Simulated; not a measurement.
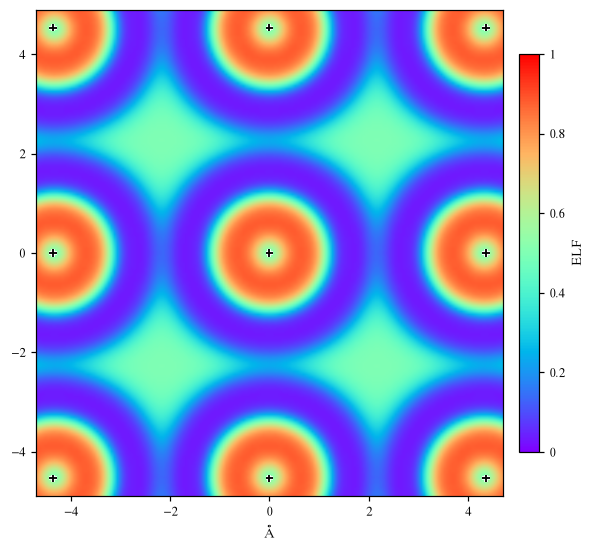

The electron localisation function on a plane through atoms (crosses mark nuclei in the plane).

Level of theory: DFT PBEsol, scalar-relativistic, plane waves, PAW.

Candidates:
A. Hf3N4, a = 3.41 Å, b = 3.41 Å, c = 25.23 Å, α = 90.00°, β = 90.00°, γ = 120.00°. Space group R-3m; a cell that goes back to a database of computed crystals (as listed there, or changed since), not necessarily the ambient phase; computed pressure about −6 GPa in this cell.
B. K, a = 4.36 Å, b = 14.71 Å, c = 4.54 Å, α = 90.00°, β = 90.00°, γ = 90.00°. Space group Cmcm.

**Which system is this?**

Candidate B: K on the (010) plane of the conventional cell, which holds K. K–K (4.36 Å): the ELF is about 0.15 at the midpoint; no shared electron pair shows on this line. K–K (4.54 Å): the ELF is about 0.25 at the midpoint; no localised pair shows between them.

Wall times: PBEsol single point (7 atoms), 18 s on 2 threads of Intel Xeon 6975P-C (Granite Rapids); PBEsol cell relaxation (4 atoms), 2.3 min on one thread of Arm Neoverse V2. This isn't a like-for-like benchmark. The hosts were shared, so the times are rough. The program was a development build.
